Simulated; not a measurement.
**Density-of-states calculation, with input and output: BaTiO3 (part 1 of 2)**

- system: BaTiO3 (R3m, 10 atoms in the cell)
- method: DFT with PBE, PAW plane waves, Ueff = 5.34 eV on Ti d, spin-polarised

The structure derives from an entry of the Crystallography Open Database. Figures and captions count atoms from 1; the log counts them from 0 in places.

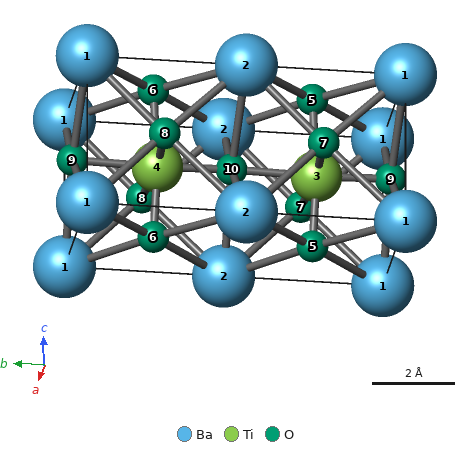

**Figure 1.** The input geometry (ball-and-stick view of the cell of the calculation, seen at an oblique angle; atoms are numbered from 1 in the order of the input).

### Results in brief

```tsv
quantity	value
outcome	converged
space group (tolerance 0.01 Å)	R3m (160)
electrons treated	80
free energy	−20309.7204 eV
Fermi energy	12.394 eV
net moment of the cell	0.00 μB
integrated absolute moment	0.00 μB
pressure	12.10 GPa
electronic character	gap of 3.09 eV
largest force (length of the vector)	0.812 eV/Å
hardware	2 threads of AMD EPYC (Zen 5), 176 GiB of memory available, shared host
wall time	40 s (CPU time 82 s)
peak memory	0.66 GiB
```

Warnings of the run: spin is on but no starting moments are given; the structure was made exactly symmetric. The cell is under a pressure of 12.1 GPa at this level, so it is not at its volume of zero pressure.

### Input file
```yaml
crystal:
  lattice:
    - [3.96663737, 0.0, 0.0]
    - [0.02270499, 7.93323512, 0.0]
    - [0.0113525, 0.01132278, 3.96660765]
  atoms:
    - { symbol: Ba, position: [0.0, 0.0, 0.0] }
    - { symbol: Ba, position: [0.0, 0.5, 0.0] }
    - { symbol: Ti, position: [0.4893, 0.24465, 0.4893] }
    - { symbol: Ti, position: [0.4893, 0.74465, 0.4893] }
    - { symbol: O, position: [0.5113, 0.25565, 0.02] }
    - { symbol: O, position: [0.5113, 0.75565, 0.02] }
    - { symbol: O, position: [0.02, 0.25565, 0.5113] }
    - { symbol: O, position: [0.02, 0.75565, 0.5113] }
    - { symbol: O, position: [0.5113, 0.01, 0.5113] }
    - { symbol: O, position: [0.5113, 0.51, 0.5113] }
kpoints:
  mp_grid: { grid: [5, 3, 5], shift: [0, 0, 0] }
magnetization:
  spin_polarized: true
scf:
  occupations: { method: fermi_dirac }
  lower_state_search: "off"
  max_iter: 200
hamiltonian:
  pseudopotentials: { kind: paw }
  xc: pbe
  hubbard:
    projectors: all-electron-ortho-atomic
    sites: [{ species: Ti, l: d, u_eff: 5.34 }]
basis:
  ecutwfc: 420
  fft_grid_basis: typed
output:
  forces: true
  stress: true
  eigenvalues: true
  bader: true
  populations: true
  elf: true
  write_potential: true
  volumetric_format: npy
  dos:
    e_range: [-12, 8]
    de: 0.05
    projected: { site_lists: { Ba: [Ba], O: [O], Ti: [Ti] } }
  write_density: true
checkpoint:
  read: saved_state
```

Launched with:
```bash
dft run input.yaml --threads 2 --pin off --max-ram 5120MiB --backend cpu --events-out ev --progress --plain --runs-dir out
```

### Output
```
Warning: crystal.lattice misses the space group found at crystal.symmetry.tolerance 1.0e-5 in a digit that the deck types, which is why this is a warning: making the lattice exact moves one of its numbers by a whole unit of that number's last typed decimal, or more. The operation that it misses by the most changes a squared length by the fraction 1.66e-6. The run uses the lattice that is a stretch of the typed one, with no rotation, onto the one that keeps every operation to a double's rounding (on a very oblique basis the stretch itself rounds by more); the deck's lattice vector that moved farthest moved by 1.93e-6 Å. To run the lattice as typed, set crystal.symmetry.tolerance under 1.66e-6, the least fraction by which an operation that the lattice misses changes a squared length (the same key also sets how far an atom may lie from its image, so lowering it can lose operations that the atoms keep only within it), or set crystal.symmetry.detect: false (a key that needs symmetry detection or time reversal refuses this as the deck is read). crystal.lattice made exact, in Å and degrees: [[3.966638712986179, 6.759713280381775e-7, -5.773169760331053e-9], [0.022706349623142833, 7.933235116108513, -1.363513948233223e-6], [0.011352500000056949, 0.011322100184802494, 3.9666063089437373]]. Pasted over the deck's crystal.lattice, beside positions in fractional coordinates, it runs the same cell (given as lengths and angles, that cell in the form's own orientation, a rigid turn of the misfit's size from the one run here, for which a checkpoint.post_process_only pass over this run's state can be refused: where this run relaxes nothing, give such a pass this deck's own crystal.lattice, as typed; behind a relaxation, as crystal.lattice, the state's own cell, identity.cell in its checkpoint.json), and a matrix so pasted ends this notice, except on a very skew basis of the lattice, where the rounding of the pasted numbers themselves can read as a misfit: the cell is then moved again, and that move is told again. The lattice as run is in this notice's lattice.as_run_ang field (Run.prep()["deck_notices"] in Python, the deck_notice line of an events file, deck_notices of dft run --dry-run=json, or deck_notices in record.json in the deck's checkpoint.write directory).
Warning: checkpoint.read: basis.xc_grid differs: saved 1, current 2 (points along each axis for each point of the dense box; where the key is left out runs that use forces, runs that use the stress, dielectric runs by a finite field, finite-displacement phonons, runs of phonons.displacement_patterns under a GGA or a meta-GGA, phonons by method: dfpt, dielectric runs by the response, runs on support functions, runs on PAW files under a meta-GGA or a hybrid on one, runs at kind: all_electron or under a hybrid on a GGA, runs under a text's formulas of a gradient, and runs on PAW files that evaluate rPW86 or Becke's exchange or LYP's correlation can take a finer level, which can go by the root key accuracy; a number is taken as typed: the saved number, typed, holds this deck to the state's level, where the deck is accepted there); the SCF iterates at this deck's level from the saved density; a trajectory continued from that state goes on on another energy surface; basis.xc_grid: 1, typed and accepted, keeps it on the saved one
Ba: projections on atomic orbitals take those of the free atom [Kr 4d10] 5s2 5p6 6s2, of charge +0.00 (hamiltonian.pseudopotentials.projection_atoms); the dataset's partial waves leave at most 9.7e-6 of an orbital's norm unspanned inside its sphere
Ti: projections on atomic orbitals take those of the free atom [Ne] 3s2 3p6 3d2 4s2, of charge +0.00 (hamiltonian.pseudopotentials.projection_atoms); the dataset's partial waves leave at most 4.1e-7 of an orbital's norm unspanned inside its sphere
O: projections on atomic orbitals take those of the free atom [He] 2s2 2p4, of charge +0.00 (hamiltonian.pseudopotentials.projection_atoms); the dataset's partial waves leave at most 1.9e-8 of an orbital's norm unspanned inside its sphere
band count auto-derived: 52 (N_el = 80.0; filled up to band 40; 50 by the electrons, moments and atoms)
Engine: dft, x86_64-unknown-linux-gnu
Pseudopotentials: kind: paw
Pseudopotential: Ba, paw, valence charge 10, recommended cutoff 420 eV (normal), Ba.paw
Pseudopotential: Ti, paw, valence charge 12, recommended cutoff 420 eV (normal), Ti.paw
Pseudopotential: O, paw, valence charge 6, recommended cutoff 420 eV (normal), O.paw
Functional definition: PBE
  parameter kappa = 0.804
  parameter beta = 0.06672455060314922
  exchange = pbe_x(kappa = kappa, mu = beta*pi^2/3)
  correlation = pbe_c(beta = beta)
Crystal: 10 atoms, lattice volume = 124.822 Å³
Basis set: ecut = 420 eV, 2441 PW (Γ), exchange–correlation on 54×108×54 points (8 copies of the dense FFT grid, shifted against one another)
Bands: 52, of which v1, the nominal top of the filled ones, is band 40 counted from 1 (39 counted from 0)
Symmetry: 4 space group operations
Space group: R3m (ITA 160), of the structure as read, at distance tolerance 5.0e-5 Å
k-points: 24 of 75 (time reversal used)
Non-local potential: Ba, projectors of the file, l = 0: 3, l = 1: 2, l = 2: 2, l = 3: 2
Non-local potential: Ti, projectors of the file, l = 0: 3, l = 1: 2, l = 2: 3, l = 3: 1
Non-local potential: O, projectors of the file, l = 0: 2, l = 1: 2, l = 2: 1
PAW form: soft (Blöchl's): semilocal exchange-correlation on the pseudo side does not see the compensation charge
PAW one-centre angular grid: Ba, 194 points (default); XC on 64 Gauss nodes
PAW one-centre angular grid: Ti, 590 points (default); XC on 64 Gauss nodes
PAW one-centre angular grid: O, 110 points (default); XC on 64 Gauss nodes
Initial density: read from a saved state, or passed on in memory by an earlier SCF of this step, an earlier step, the calling program or the single point that the run made first
Initial wavefunctions: pseudopotential atomic-orbital guess
Functional: x = pbe(κ = 0.804, μ = 0.2195149727645171), c = pbe(β = 0.06672455060314922)
iter 1 solved again at ethr=2.91e-6 eV; its pass at ethr=3.10e-3 eV (dr2=2.33e-3 eV) is discarded
SCF iter   1: F=—  HF=-20309.685500 eV  |F-HF|=—  |Δ(HF+E_count)|=         —  Δρ=2.52e-3 (↑2.52e-3 ↓2.52e-3)  dr2=2.64e-3  dr2_m=0.00e0  M=0.000 μB ∫|m|=0.000 μB  β_m=0.30  ethr=2.91e-6  ⟨swp⟩=2.0  Hψ=7966  notcnv=0
preconditioner: auto → Resta (q_TF=auto, 2.533 Å⁻¹)  ε∞=5.3  [insulator: Δε(μ)=3.109 eV  Ē_g=12.854 eV  σ=0.100 eV  W_gap=1.00  n_scr=38 (ndim 8)  ℏωp=26.6 eV  f_vac=0.000  D(μ)=0.00/eV (n_scr^D=0)  ε∞_Penn≈5.3]
spin=Collinear: Resta preconditioning applied to the charge; magnetization (m = ρ↑ − ρ↓) channel mixes plain (no charge-response kernel on spin).
SCF iter   2: F=—  HF=-20309.702070 eV  |F-HF|=—  |Δ(HF+E_count)|=   1.66e-2  Δρ=1.79e-3 (↑1.79e-3 ↓1.79e-3)  dr2=1.17e-3  dr2_m=0.00e0  M=0.000 μB ∫|m|=0.000 μB  β_m=0.58  ethr=2.91e-6  ⟨swp⟩=1.0  Hψ=1248  notcnv=0
SCF iter   3: F=—  HF=-20309.719812 eV  |F-HF|=—  |Δ(HF+E_count)|=   1.77e-2  Δρ=3.52e-4 (↑3.52e-4 ↓3.52e-4)  dr2=1.69e-4  dr2_m=0.00e0  M=0.000 μB ∫|m|=0.000 μB  β_m=0.53  ethr=1.46e-6  ⟨swp⟩=2.0  Hψ=2289  notcnv=0
SCF iter   4: F=—  HF=-20309.720368 eV  |F-HF|=—  |Δ(HF+E_count)|=   5.56e-4  Δρ=3.78e-5 (↑3.78e-5 ↓3.78e-5)  dr2=2.45e-6  dr2_m=0.00e0  M=0.000 μB ∫|m|=0.000 μB  β_m=0.68  ethr=2.11e-7  ⟨swp⟩=3.0  Hψ=2548  notcnv=0
SCF iter   5: F=—  HF=-20309.720372 eV  |F-HF|=—  |Δ(HF+E_count)|=   4.19e-6  Δρ=8.15e-6 (↑8.15e-6 ↓8.15e-6)  dr2=2.74e-7  dr2_m=0.00e0  M=0.000 μB ∫|m|=0.000 μB  β_m=0.82  ethr=3.07e-9  ⟨swp⟩=2.0  Hψ=2169  notcnv=0
SCF iter   6: F=-20309.720372 eV  HF=-20309.720372 eV  |F-HF|=2.20e-8  |Δ(HF+E_count)|=   8.89e-8  Δρ=3.26e-6 (↑3.26e-6 ↓3.26e-6)  dr2=3.83e-8  dr2_m=0.00e0  M=0.000 μB ∫|m|=0.000 μB  ethr=1.25e-10  ⟨swp⟩=10.2  Hψ=8458  notcnv=0
SCF 1 converged in 6 iterations: F = -20309.720372 eV  dr2 = 3.83e-8
  greatest PAW one-centre occupation: 0.999 electrons in one spin orbital (limit 2), on the Ti atom at site 3 (counted from 0), in its partial waves of l = 0
```

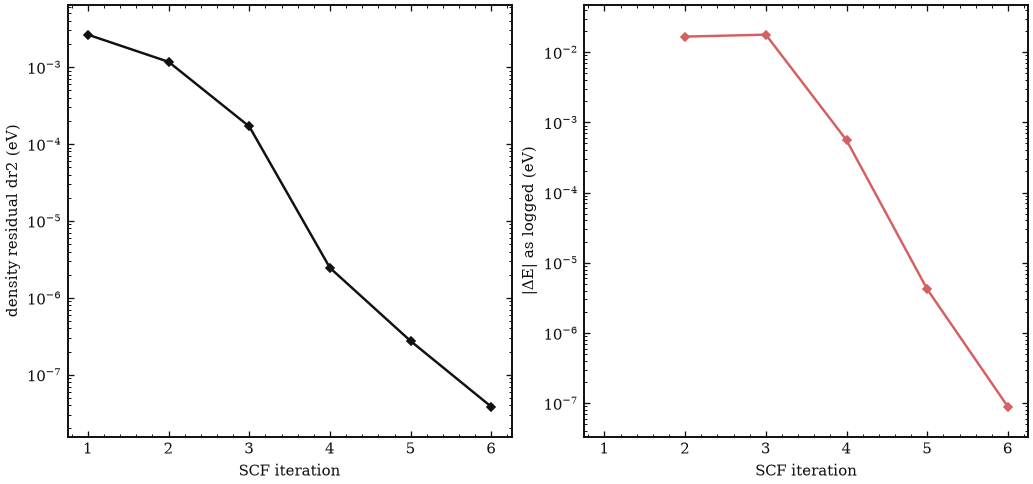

**Figure 2.** Convergence of the self-consistent field: density residual dr2 and size of the energy change against the SCF iteration. The residual falls at every step.

```
SCF converged after 6 iterations
Magnetization: 0.0000 μB (40.0000 up, 40.0000 down)
Absolute magnetization: 0.0000 μB (∫|ρ↑−ρ↓|)
Spin contamination: 0.0000 ħ² per cell (⟨S²⟩ above its minimum at these occupations)
Per-site moments (μB) at R_I (Å): [(0.0, 1.1328043007759225), (0.0, 1.132804300775923), (0.0, 0.7693705777772563), (0.0, 0.7693705777772564), (0.0, 0.76937153673856), (0.0, 0.7693715367385601), (0.0, 0.7693715367385601), (0.0, 0.7693715367385601), (0.0, 0.7693705777772563), (0.0, 0.7693705777772564)]
Free energy (F): -20309.720372 eV
Harris-Foulkes:  -20309.720372 eV  (|F-HF|=2.20e-8)
Internal energy: -20309.720372 eV  (E = F + TS)
E sigma→0 (E₀):  -20309.720372 eV
Entropy (-TS):   -0.000000 eV (-0.000 meV/atom)
Fermi energy:    12.394216 eV
--- Per-component energies (eV) ---
  E_band       = -252.376947
  E_kinetic    = 1950.626457
  E_local      = -4148.575386  (includes V_loc(G=0)·N_el)
  E_nonlocal   = 404.612554
  E_hartree    = 1624.437042
  E_xc         = -986.446916
  E_vxc        = -1096.954777  (∫ρ·V_xc dr)
  E_hubbard    = 8.906041  (on-site DFT+U / exact-exchange correction)
  E_vhub       = 6.201905  (the Hubbard potential's part of the band-sum identity)
  E_paw        = -13489.020963  (= ΣΔE_a)
  E_vpaw       = -617.172330  (= ΣTr[D̂ρ^β])
  E_aug_tail   = 0.014753  (compensation charges beyond the density's cutoff)
  E_ewald      = -5674.273955
  E_smearing   = -0.000000  (= −TS)
  E_closure    = 0.000000  (closes the sum)
  Σ components = -20309.720372   (vs F -20309.720372, Δ=0.00e0)
```
